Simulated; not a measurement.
## Geometry relaxation, with input and output: ScSi$_{31}$ (charge −1) (part 1 of 2)

- system: ScSi$_{31}$ (defect cell, 32 atoms in the cell, total charge −1)
- method: DFT PBE, scalar-relativistic, plane waves, PAW, no spin polarisation

The structure derives from a Materials Project entry. It belongs to a series of runs on one base structure; here: Sc_Si, charge -1, atoms relaxed at the host's cell.

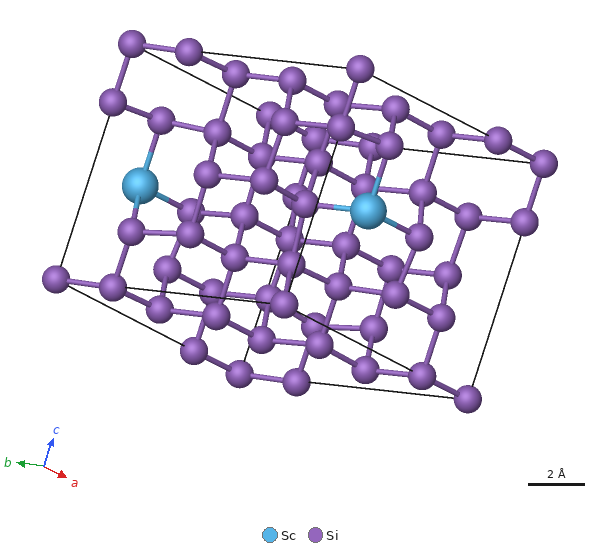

Fig. 1: The input geometry (ball-and-stick view of the cell of the calculation, seen at an oblique angle).

Results in brief

| quantity | value |
| --- | --- |
| outcome | converged |
| electrons treated | 136 |
| free energy | −21837.4518 eV |
| Fermi energy | 6.457 eV |
| gap on the k-point mesh | 0.80 eV |
| final volume | 654.70 Å³ |
| largest force (length of the vector) at the end | 0.013 eV/Å |
| hardware | 8 threads of Arm Neoverse V2, 24 GiB of memory available, shared host |
| wall time | 11 s (CPU time 73 s) |
| peak memory | 1 GiB |

The input
```yaml
crystal:
  lattice:
    - [5.4700936576, -5.4700936576, 5.4700936576]
    - [-5.4700936576, 5.4700936576, 5.4700936576]
    - [-5.4700936576, -5.4700936576, -5.4700936576]
  atoms:
    - { symbol: Sc, position: [0.25, 0.0, 0.5] }
    - { symbol: Si, position: [0.5027019754, 0.0, 0.2462300989] }
    - { symbol: Si, position: [0.75, 0.0, 0.0] }
    - { symbol: Si, position: [-0.0037699011, 0.2527019754, 0.5] }
    - { symbol: Si, position: [0.25, 0.2527019754, 0.2462300989] }
    - { symbol: Si, position: [-0.0037699011, 0.0, 0.7527019754] }
    - { symbol: Si, position: [0.75, 0.5, 0.5] }
    - { symbol: Si, position: [0.5037699011, 0.2537699011, 0.0064718765] }
    - { symbol: Si, position: [0.7564718765, 0.2537699011, 0.7537699011] }
    - { symbol: Si, position: [-0.0027019754, 0.4935281235, 0.2472980246] }
    - { symbol: Si, position: [0.5027019754, 0.7462300989, 0.5] }
    - { symbol: Si, position: [0.25, 0.5, 0.0] }
    - { symbol: Si, position: [0.7435281235, 0.7472980246, 0.2472980246] }
    - { symbol: Si, position: [0.5037699011, 0.5064718765, 0.7537699011] }
    - { symbol: Si, position: [-0.0027019754, 0.7472980246, -0.0064718765] }
    - { symbol: Si, position: [0.25, 0.7462300989, 0.7527019754] }
    - { symbol: Si, position: [0.25, 0.7480765931, 0.0014708442] }
    - { symbol: Si, position: [0.5019234069, 0.7533942511, 0.7519234069] }
    - { symbol: Si, position: [0.7514708442, 0.7480765931, 0.5] }
    - { symbol: Si, position: [-0.0019234069, 0.0, 1.0014708442] }
    - { symbol: Si, position: [0.25, 0.0, 0.7770903024] }
    - { symbol: Si, position: [-0.0270903024, 0.7229096976, 0.2229096976] }
    - { symbol: Si, position: [0.7485291558, 0.2466057489, -0.0014708442] }
    - { symbol: Si, position: [0.5270903024, 0.0, 0.5] }
    - { symbol: Si, position: [0.7514708442, 0.0, 0.2480765931] }
    - { symbol: Si, position: [0.0033942511, 0.2519234069, 0.7519234069] }
    - { symbol: Si, position: [0.4966057489, 0.4985291558, -0.0014708442] }
    - { symbol: Si, position: [0.25, 0.2770903024, 0.5] }
    - { symbol: Si, position: [0.7485291558, 0.4985291558, 0.7466057489] }
    - { symbol: Si, position: [0.5019234069, 0.2519234069, 0.2533942511] }
    - { symbol: Si, position: [-0.0019234069, 0.5014708442, 0.5] }
    - { symbol: Si, position: [0.25, 0.5014708442, 0.2480765931] }
  host:
    lattice:
      - [0.0, 2.7350468288, 2.7350468288]
      - [2.7350468288, 0.0, 2.7350468288]
      - [2.7350468288, 2.7350468288, 0.0]
    atoms:
      - { symbol: Si, position: [0.25, 0.25, 0.25] }
      - { symbol: Si, position: [0.0, 0.0, 0.0] }
total_charge: -1
basis:
  ecutwfc: 420
  xc_grid: 2
kpoints:
  mp_grid: { grid: [2, 2, 2], shift: [0.5, 0.5, 0.5] }
hamiltonian:
  xc: pbe
scf:
  occupations: { method: gaussian, width: 0.02 }
output:
  forces: true
  stress: false
  eigenvalues: true
  charged_corrections:
    defect_position: [0.25, 0.0, 0.5]
    epsilon: [[12.9837, 0.0, 0.0], [0.0, 12.9837, 0.0], [0.0, 0.0, 12.9837]]
  write_density: true
  write_potential: true
  elf: true
  volumetric_format: npy
relax:
  adjacent_minimum: "off"
  f_tol: 0.03
  max_steps: 40
```

Launched with:
```bash
dft run input.yaml --threads 8 --pin off --max-ram 16384MiB --backend cpu --events-out ev --progress --plain --runs-dir out
```

Output
```
Engine: dft, aarch64-unknown-linux-gnu
Pseudopotentials: kind: paw
Pseudopotential: Sc, paw, valence charge 11, recommended cutoff 420 eV (normal), Sc.paw
Pseudopotential: Si, paw, valence charge 4, recommended cutoff 420 eV (normal), Si.paw
Functional definition: PBE
  parameter kappa = 0.804
  parameter beta = 0.06672455060314922
  exchange = pbe_x(kappa = kappa, mu = beta*pi^2/3)
  correlation = pbe_c(beta = beta)
Crystal: 32 atoms, lattice volume = 654.703 Å³
Basis set: ecut = 420 eV, 12839 PW (Γ), exchange–correlation on 128×128×128 points (8 copies of the dense FFT grid, shifted against one another)
Bands: 100, of which v1, the nominal top of the filled ones, is band 68 counted from 1 (67 counted from 0)
Symmetry: 24 space group operations
Space group: I-43m (ITA 217), of the structure as read, at distance tolerance 8.7e-5 Å
k-points: 2 of 8 (time reversal used)
Non-local potential: Sc, projectors of the file, l = 0: 3, l = 1: 2, l = 2: 3, l = 3: 1
Non-local potential: Si, projectors of the file, l = 0: 2, l = 1: 2, l = 2: 2
PAW form: soft (Blöchl's): semilocal exchange-correlation on the pseudo side does not see the compensation charge
PAW one-centre angular grid: Sc, 590 points (default); XC on 64 Gauss nodes
PAW one-centre angular grid: Si, 110 points (default); XC on 64 Gauss nodes
Initial density: superposition of atomic densities (neutral atoms scaled as one to the charged cell's electrons: chi_scale 0, normalization atom), corrected by the library's trained network
Initial wavefunctions: pseudopotential atomic-orbital guess
Functional: x = pbe(κ = 0.804, μ = 0.2195149727645171), c = pbe(β = 0.06672455060314922)
SCF iter   1: F=—  HF=-21837.540235 eV  |F-HF|=—  |Δ(HF+E_count)|=         —  Δρ=6.55e-3  dr2=7.97e-1  ethr=1.77e-3  ⟨swp⟩=7.5  Hψ=1039  notcnv=0  defer=11
preconditioner: auto → Resta (q_TF=auto, 2.100 Å⁻¹)  ε∞=5.7  [insulator: Δε(μ)=0.662 eV  Ē_g=7.602 eV  σ=0.020 eV  W_gap=1.00  n_scr=86 (ndim 8)  ℏωp=16.4 eV  f_vac=0.000  D(μ)=0.00/eV (n_scr^D=0)  ε∞_Penn≈5.7]
SCF iter   2: F=—  HF=-21837.432408 eV  |F-HF|=—  |Δ(HF+E_count)|=   1.08e-1  Δρ=2.70e-3  dr2=1.41e-1  ethr=5.86e-4  ⟨swp⟩=2.5  Hψ=249  notcnv=0  defer=39
SCF iter   3: F=—  HF=-21837.414387 eV  |F-HF|=—  |Δ(HF+E_count)|=   1.80e-2  Δρ=6.49e-4  dr2=2.70e-3  ethr=1.03e-4  ⟨swp⟩=3.5  Hψ=317  notcnv=0  defer=42
SCF iter   4: F=—  HF=-21837.414648 eV  |F-HF|=—  |Δ(HF+E_count)|=   2.61e-4  Δρ=1.71e-4  dr2=6.23e-4  ethr=1.99e-6  ⟨swp⟩=2.5  Hψ=349  notcnv=0  defer=45
SCF iter   5: F=—  HF=-21837.414615 eV  |F-HF|=—  |Δ(HF+E_count)|=   3.34e-5  Δρ=3.48e-5  dr2=2.29e-5  ethr=4.58e-7  ⟨swp⟩=2.0  Hψ=171  notcnv=0  defer=45
SCF iter   6: F=-21837.414621 eV  HF=-21837.414621 eV  |F-HF|=5.91e-8  |Δ(HF+E_count)|=   6.80e-6  Δρ=6.61e-6  dr2=5.77e-7  ethr=1.65e-8  ⟨swp⟩=20.5  Hψ=2078  notcnv=0
SCF 1 converged in 6 iterations: F = -21837.414621 eV  dr2 = 5.77e-7
  greatest PAW one-centre occupation: 0.998 electrons in one spin orbital (limit 2), on the Sc atom at site 0 (counted from 0), in its partial waves of l = 0
relax step   1: F+E_penalty+E_count = -21837.41462144 eV  Δ(F+E_penalty+E_count) = +0.000e0 eV  max|allowed force component| = 1.787e-1 eV/Å  Δτ_max = 0.0000 Å  (6 SCF iters, dr2 threshold 2.25e-5 eV, accepted)
Initial density: handed on by an earlier stage of this run
Initial wavefunctions: those handed on with the density
iter 1 solved again at ethr=5.82e-5 eV; its pass at ethr=3.10e-3 eV (dr2=7.92e-2 eV) is discarded
SCF iter   1: F=—  HF=-21837.454868 eV  |F-HF|=—  |Δ(HF+E_count)|=         —  Δρ=2.11e-3  dr2=7.92e-2  ethr=5.82e-5  ⟨swp⟩=2.0  Hψ=528  notcnv=0  defer=46
preconditioner: auto → Resta (q_TF=auto, 2.100 Å⁻¹)  ε∞=5.7  [insulator: Δε(μ)=0.831 eV  Ē_g=7.544 eV  σ=0.020 eV  W_gap=1.00  n_scr=86 (ndim 8)  ℏωp=16.4 eV  f_vac=0.000  D(μ)=0.00/eV (n_scr^D=0)  ε∞_Penn≈5.7]
SCF iter   2: F=—  HF=-21837.447621 eV  |F-HF|=—  |Δ(HF+E_count)|=   7.25e-3  Δρ=1.06e-3  dr2=1.86e-2  ethr=5.82e-5  ⟨swp⟩=2.5  Hψ=175  notcnv=0  defer=46
SCF iter   3: F=—  HF=-21837.445475 eV  |F-HF|=—  |Δ(HF+E_count)|=   2.15e-3  Δρ=1.33e-4  dr2=1.41e-4  ethr=1.37e-5  ⟨swp⟩=2.5  Hψ=210  notcnv=0  defer=46
SCF iter   4: F=—  HF=-21837.445411 eV  |F-HF|=—  |Δ(HF+E_count)|=   6.40e-5  Δρ=1.96e-5  dr2=2.32e-6  ethr=1.04e-7  ⟨swp⟩=2.0  Hψ=334  notcnv=0  defer=46
iter 5 did not close the SCF: its close was put off for the readings that it lacked (scf_convergence_deferred on its scf_iter line)
SCF iter   5: F=-21837.445412 eV  HF=-21837.445412 eV  |F-HF|=5.01e-8  |Δ(HF+E_count)|=   1.37e-6  Δρ=4.90e-6  dr2=4.19e-7  ethr=1.70e-9  ⟨swp⟩=2.0  Hψ=290  notcnv=0  defer=46
SCF iter   6: F=-21837.445412 eV  HF=-21837.445412 eV  |F-HF|=2.12e-8  |Δ(HF+E_count)|=   1.11e-7  Δρ=1.60e-6  dr2=2.47e-8  ethr=3.08e-10  ⟨swp⟩=16.0  Hψ=1654  notcnv=0
SCF 2 converged in 6 iterations: F = -21837.445412 eV  dr2 = 2.47e-8
relax step   2: F+E_penalty+E_count = -21837.44541216 eV  Δ(F+E_penalty+E_count) = -3.079e-2 eV  max|allowed force component| = 9.166e-2 eV/Å  Δτ_max = 0.0491 Å  (6 SCF iters, dr2 threshold 2.00e-6 eV, accepted)
SCF iter   1: F=—  HF=-21837.453510 eV  |F-HF|=—  |Δ(HF+E_count)|=         —  Δρ=8.03e-4  dr2=1.18e-2  ethr=7.29e-5  ⟨swp⟩=4.0  Hψ=405  notcnv=0  defer=46
preconditioner: auto → Resta (q_TF=auto, 2.100 Å⁻¹)  ε∞=5.7  [insulator: Δε(μ)=0.793 eV  Ē_g=7.560 eV  σ=0.020 eV  W_gap=1.00  n_scr=86 (ndim 8)  ℏωp=16.4 eV  f_vac=0.000  D(μ)=0.00/eV (n_scr^D=0)  ε∞_Penn≈5.7]
SCF iter   2: F=—  HF=-21837.452138 eV  |F-HF|=—  |Δ(HF+E_count)|=   1.37e-3  Δρ=3.78e-4  dr2=2.39e-3  ethr=8.69e-6  ⟨swp⟩=1.0  Hψ=230  notcnv=0  defer=46
SCF iter   3: F=—  HF=-21837.451826 eV  |F-HF|=—  |Δ(HF+E_count)|=   3.12e-4  Δρ=5.60e-5  dr2=1.87e-5  ethr=1.76e-6  ⟨swp⟩=2.0  Hψ=197  notcnv=0  defer=46
SCF iter   4: F=—  HF=-21837.451779 eV  |F-HF|=—  |Δ(HF+E_count)|=   4.74e-5  Δρ=6.24e-6  dr2=4.66e-7  ethr=1.37e-8  ⟨swp⟩=2.0  Hψ=261  notcnv=0  defer=46
iter 5 did not close the SCF: its close was put off for the readings that it lacked (scf_convergence_deferred on its scf_iter line)
SCF iter   5: F=-21837.451779 eV  HF=-21837.451779 eV  |F-HF|=1.32e-8  |Δ(HF+E_count)|=   1.26e-7  Δρ=1.92e-6  dr2=4.00e-8  ethr=3.43e-10  ⟨swp⟩=2.0  Hψ=273  notcnv=0  defer=46
SCF iter   6: F=-21837.451779 eV  HF=-21837.451779 eV  |F-HF|=2.16e-9  |Δ(HF+E_count)|=   2.30e-8  Δρ=5.34e-7  dr2=2.59e-9  ethr=2.94e-11  ⟨swp⟩=13.5  Hψ=1408  notcnv=0
SCF 3 converged in 6 iterations: F = -21837.451779 eV  dr2 = 2.59e-9
relax step   3: F+E_penalty+E_count = -21837.45177865 eV  Δ(F+E_penalty+E_count) = -6.366e-3 eV  max|allowed force component| = 9.844e-3 eV/Å  Δτ_max = 0.0144 Å  (6 SCF iters, accepted)
```

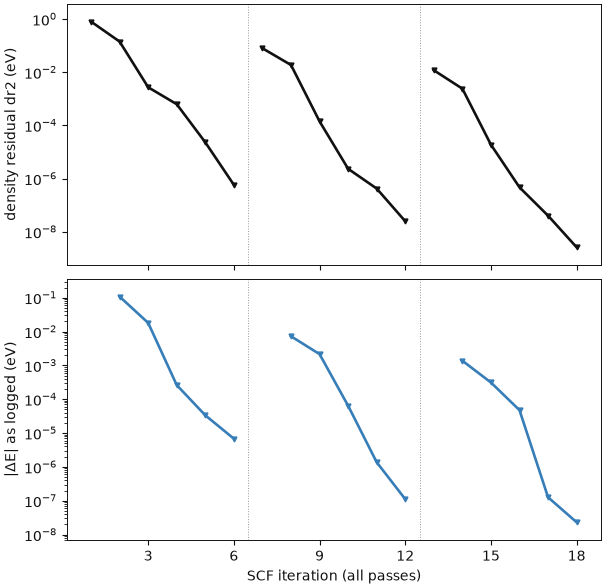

Fig. 2: Convergence of the self-consistent field: density residual dr2 and size of the energy change against the SCF iteration. The dotted lines part the SCF passes of the relaxation: geometry steps, rejected trials and re-solves on a re-selected basis. The passes take 6, 6 and 6 iterations.

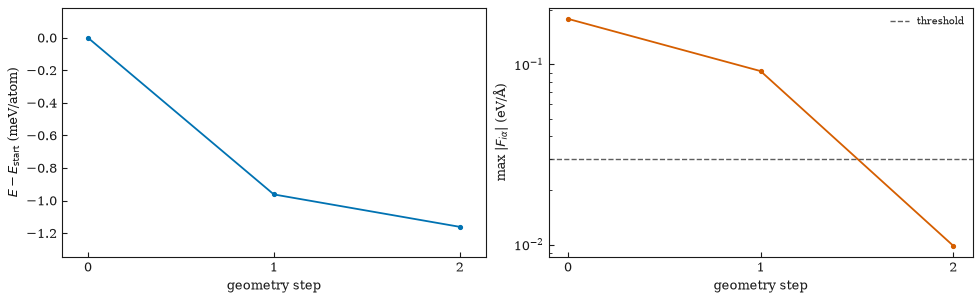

Fig. 3: Progress of the relaxation, step by step (the first geometry is step 0 here and step 1 in the log).

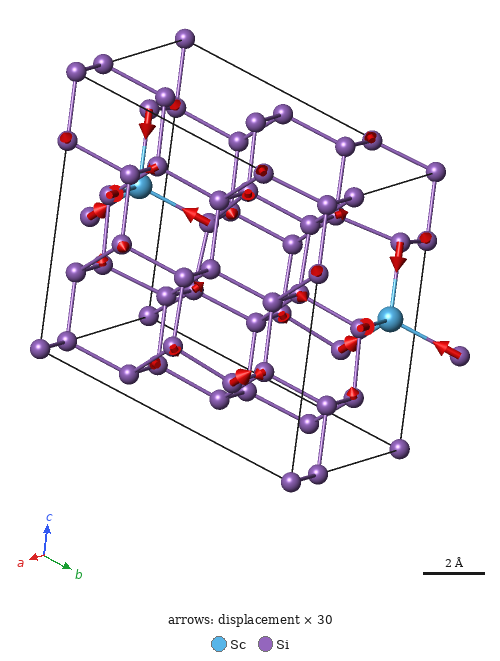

Fig. 4: The starting structure with the displacements as red arrows, magnified 30 times (ball-and-stick view of the cell of the calculation, seen slightly off an axis). After 2 geometry steps the energy has fallen by 1.2 meV per atom. Largest force component: 0.18 eV/Å at the start, 0.0098 eV/Å at the end. The largest moves, 0.035 Å, are those of Si21, Si22, Si24 and Si28. Sc stays in place. The cell stays as it was. Distances before and after: Sc1–Si21 2.625 → 2.591 Å, Si10–Si31 2.368 → 2.376 Å, Si10–Si23 2.351 → 2.346 Å. (Atoms are counted from 1 in the order of the input.)

```
SCF converged after 6 iterations
Free energy (F): -21837.451779 eV
Harris-Foulkes:  -21837.451779 eV  (|F-HF|=2.16e-9)
Internal energy: -21837.451779 eV  (E = F + TS)
E sigma→0 (E₀):  -21837.451779 eV
Fermi energy:    6.456514 eV
--- Per-component energies (eV) ---
  E_band       = -49.095382
  E_kinetic    = 1526.296749
  E_local      = -2077.624606  (includes V_loc(G=0)·N_el)
  E_nonlocal   = 894.228884
  E_hartree    = 696.359979
  E_xc         = -1824.781007
  E_vxc        = -1590.542149  (∫ρ·V_xc dr)
  E_paw        = -16853.232650  (= ΣΔE_a)
  E_vpaw       = -194.174520  (= ΣTr[D̂ρ^β])
  E_aug_tail   = 0.000203  (compensation charges beyond the density's cutoff)
  E_ewald      = -4198.699331
  E_smearing   = -0.000000  (= −TS)
  E_closure    = 0.000000  (closes the sum)
  E_deformation_potential = -12.548534  (in the stress; not in F)
  Σ components = -21837.451779   (vs F -21837.451779, Δ=0.00e0)
--- Forces (eV/Å), atoms counted from 1 ---
  atom   1  Sc    -0.00000000     0.00000000     0.00000000
  atom   2  Si    -0.00142123    -0.00873159    -0.00142123
  atom   3  Si    -0.00000000     0.00000000    -0.00000000
  atom   4  Si     0.00142123    -0.00142123     0.00873159
  atom   5  Si    -0.00873159    -0.00142123    -0.00142123
  atom   6  Si     0.00142123    -0.00873159     0.00142123
  atom   7  Si    -0.00000000     0.00000000     0.00000000
  atom   8  Si     0.00142123     0.00142123    -0.00873159
  atom   9  Si     0.00873159     0.00142123    -0.00142123
  atom  10  Si    -0.00142123     0.00873159     0.00142123
  atom  11  Si    -0.00142123     0.00142123     0.00873159
  atom  12  Si    -0.00000000     0.00000000     0.00000000
  atom  13  Si     0.00873159    -0.00142123     0.00142123
  atom  14  Si     0.00142123     0.00873159    -0.00142123
  atom  15  Si    -0.00142123    -0.00142123    -0.00873159
  atom  16  Si    -0.00873159     0.00142123     0.00142123
  atom  17  Si     0.00984418     0.00080554     0.00080554
  atom  18  Si     0.00080554    -0.00984418    -0.00080554
  atom  19  Si    -0.00080554     0.00080554    -0.00984418
  atom  20  Si     0.00080554     0.00984418     0.00080554
  atom  21  Si    -0.00728435    -0.00728435    -0.00728435
  atom  22  Si     0.00728435     0.00728435    -0.00728435
  atom  23  Si    -0.00080554    -0.00984418     0.00080554
  atom  24  Si     0.00728435    -0.00728435     0.00728435
  atom  25  Si    -0.00080554     0.00984418    -0.00080554
  atom  26  Si    -0.00984418     0.00080554    -0.00080554
  atom  27  Si    -0.00984418    -0.00080554     0.00080554
  atom  28  Si    -0.00728435     0.00728435     0.00728435
  atom  29  Si    -0.00080554    -0.00080554     0.00984418
  atom  30  Si     0.00080554     0.00080554     0.00984418
  atom  31  Si     0.00080554    -0.00080554    -0.00984418
  atom  32  Si     0.00984418    -0.00080554    -0.00080554
  max |Σ_I F_I| component: 2.08e-17 eV/Å
--- Charged-cell corrections in eV (Makov–Payne, q = -1.000 e, ε = 12.984) ---
  F (periodic)     = -21837.451779  (uncorrected; the corrections below are reported, never added to it)
  E_corr1          = +0.184463  (monopole, q²α_M/2εL)
  F Makov-Payne    = -21837.267316  (F + E_corr1; no measured alignment; for a localised charge, not one spread in a band: unchecked)
  no potential alignment in this run, which stands beside a crystal: run the host's input off dft write-host-input, and read the two finished runs by dft place-levels (neither reads a slab, a wire or a sheet, whose cell leaves a vacuum)
--- Band table (eV) ---
```
